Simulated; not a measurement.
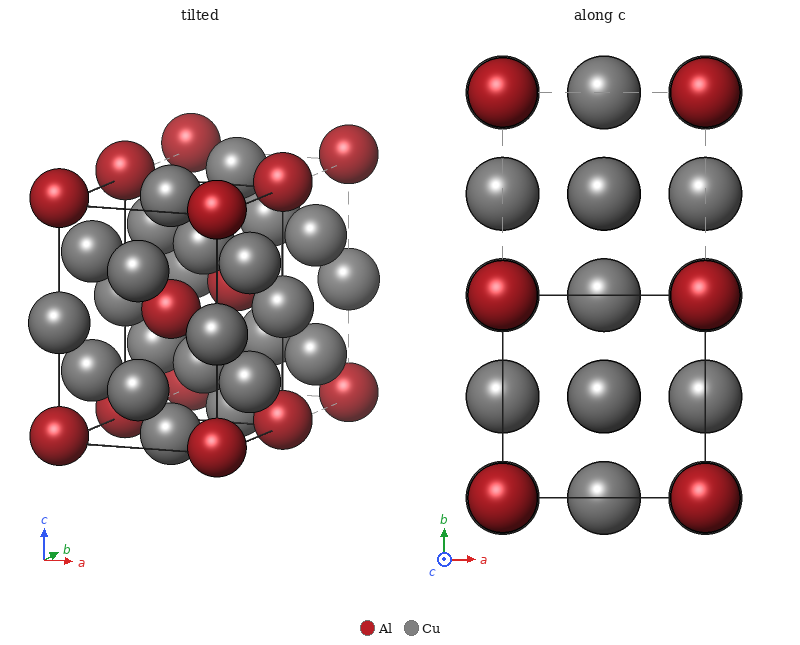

View slightly off an axis and along the c axis, drawn as a spheres-only model. The conventional unit cell (solid box) is repeated to 1×2×1 cells.

The material is AlCu₃. Its lattice is body-centred tetragonal, its space group I4mm (No. 107). With Z = 2, the cell contains 2 Al, 6 Cu. Each Al is bonded to eight Cu in a distorted cubic arrangement. Cu takes two kinds of site: 2a with eight Cu in a cubic arrangement; 4b with four Al and four Cu in a distorted cubic arrangement. Some metal-metal contacts may not be counted.

Its origin is a structure listed in the Materials Project. The cell was then strained or its atoms displaced on purpose. A calculation with the program used it as input.

At this level of theory the cell isn't at rest (forces up to 1.3 eV/Å), so its distances can differ from those at equilibrium, the more so the softer the solid.

The PBEsol single point behind this (4 atoms in its input) took 8.2 s (wall time) on 2 threads of Intel Xeon 6975P-C (Granite Rapids), with a peak memory of 0.6 GiB. The host was shared, and the program was a development build.
